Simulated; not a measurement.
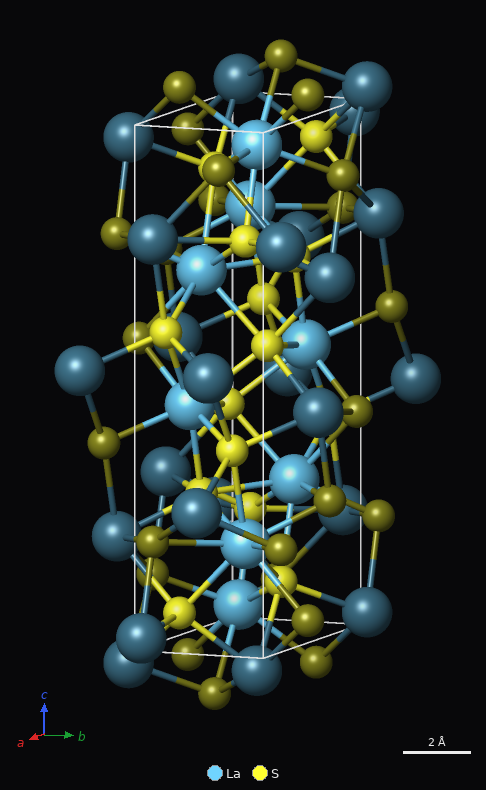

Ball-and-stick drawing of the structure, looking slightly off an axis. Atoms at the boundary of the conventional unit cell (the box) are drawn once for each face, edge or corner they touch. Periodic images bonded to atoms of the box are shown as well, in fainter colours.

La₂S₃, space group Pnma (No. 62), a = 7.630 Å, b = 4.163 Å, c = 15.915 Å, α = 90.00°, β = 90.00°, γ = 90.00°. Origin of the cell: a structure listed in the Materials Project. Earlier steps of the study, as a rule a relaxation of our own, may have changed the cell and positions, so they can lie some per cent off the listed ones. An electronic-structure calculation with the program was run on it.

This one geometry was computed with an electronic-structure code (DFT, plane waves, PAW) at five levels of theory: PBE with spin-orbit coupling, HSE06, r2SCAN, PBE0 and PBE. It was relaxed beforehand with r2SCAN.

**How does the band gap change with the level of theory?**

PBE with spin-orbit coupling: a gap of 1.00 eV, direct; PBE: a gap of 1.04 eV, direct; r2SCAN: a gap of 1.35 eV, direct; HSE06: a gap of 1.76 eV, direct; PBE0: a gap of 2.45 eV, direct.

**Collect the results in a table.**

| level | cutoff (eV) | k-mesh of the run's cell | gap (eV) | pressure (GPa) |
| --- | --- | --- | --- | --- |
| PBE with spin-orbit coupling | 420 | 4×6×2 | 1.00 | -0.2 |
| HSE06 | 420 | 2×4×2 | 1.76 | -0.9 |
| r2SCAN | 500 | 4×6×2 | 1.35 | 0.0 |
| PBE0 | 420 | 2×4×2 | 2.45 | -0.8 |
| PBE | 420 | 4×6×2 | 1.04 | -0.2 |

Gaps are taken on the k-mesh, the band path or extra points of each run.

Time and hardware: 5 timed runs behind this (inputs of 20 atoms) took 12 s to 3.9 min of wall time each (median 38 s), on one NVIDIA H100 GPU, with 2 threads of AMD EPYC 7R13 (Zen 3). Of these: PBE band structure, 12 s; r2SCAN single point, 15 s; PBE0 single point, 3.9 min; HSE06 single point, 3.9 min. This isn't a like-for-like benchmark. The hosts were shared with other jobs. The program was a development build.
